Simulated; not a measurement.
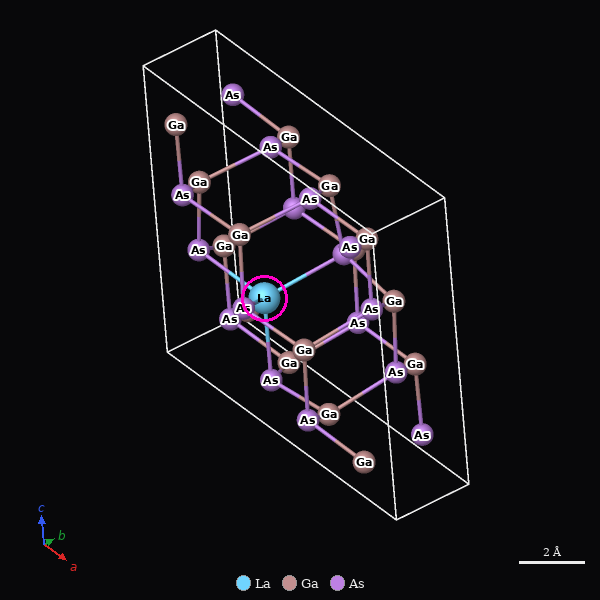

An orthographic ball-and-stick view of the structure, slightly off an axis. Thin lines show the supercell, with boundary atoms drawn in all their periodic places. The host is GaAs, in a cell of 32 sites, and the cell is neutral. A ring marks the defect's site.

What imperfection does the supercell contain?

Lanthanum on a gallium site (a substitutional impurity). It is bonded to four As in a tetrahedral arrangement at about 2.8 Å.

The atoms were relaxed in the host's cell with DFT PBEsol, scalar-relativistic, plane waves, PAW.

The PBEsol relaxation behind this (32 atoms in its input) took 63 s on 8 threads of Arm Neoverse V1, with a peak memory of 2.3 GiB. The machine was shared with other jobs. The program was a development build.
